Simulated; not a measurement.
NaHO

```cif
data_structure
_symmetry_space_group_name_H-M 'P 1'
_symmetry_Int_Tables_number 1
_cell_length_a 3.4370
_cell_length_b 11.5776
_cell_length_c 3.4226
_cell_angle_alpha 90.000
_cell_angle_beta 90.000
_cell_angle_gamma 89.893
_cell_volume 136.19
loop_
_atom_site_label
_atom_site_type_symbol
_atom_site_fract_x
_atom_site_fract_y
_atom_site_fract_z
_atom_site_occupancy
Na1 Na 0.00000 0.83741 0.25000 1
Na2 Na 0.50000 0.33741 0.25000 1
Na3 Na 0.50112 0.66371 0.75000 1
Na4 Na 0.00112 0.16371 0.75000 1
H1 H 0.00112 0.55198 0.25000 1
H2 H 0.50112 0.05198 0.25000 1
H3 H 0.50001 0.94914 0.75000 1
H4 H 0.00001 0.44914 0.75000 1
O1 O 0.00151 0.63579 0.25000 1
O2 O 0.50151 0.13579 0.25000 1
O3 O 0.49961 0.86533 0.75000 1
O4 O 0.99961 0.36533 0.75000 1
```

Space group P2₁/m.

The calculation used DFT PBE, scalar-relativistic, plane waves, PAW.

> Predict the valence pseudo-density and electron localisation function between the atoms.

O–H (0.97 Å): the density is about 3.6 e/Å³ at the midpoint; the ELF climbs to about 0.95 towards the hydrogen, as it does in any bond to H; a covalent bond by its length.
Na–O (2.33 Å): ρ at the midpoint is about 0.14 e/Å³; the ELF is about 0.10 at the midpoint (an ionic contact with no shared pair).

> Does the calculation give a band gap?

It is gapped, with a Kohn–Sham gap of 2.8 eV on the k-point mesh, an upper bound to the gap of this method.

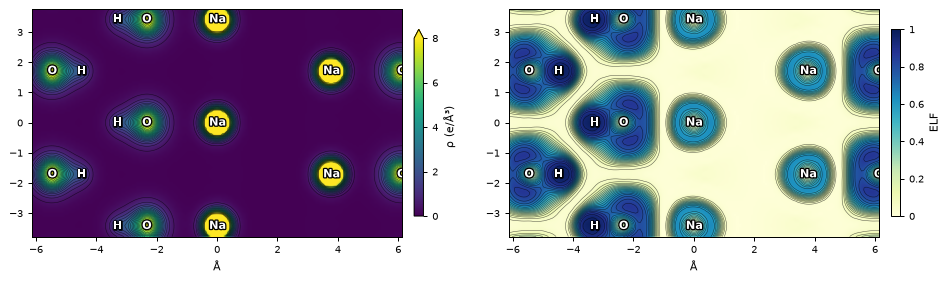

Computed valence pseudo-density and electron localisation function on the (100) plane of the standardised cell, in this order. 

Core electrons are frozen (PAW), and the valence fields are smoothed inside the atomic spheres.

Cost: the PBE cell relaxation behind this (6 atoms in its input) took 2 min of wall time on one thread of Intel Xeon Platinum 8488C (Sapphire Rapids). Command: `dft run input.yaml --threads 1 --pin off --max-ram 2560MiB --backend cpu --events-out ev --progress --plain --runs-dir out`. The host was shared, so the time is rough. The program was a development build.
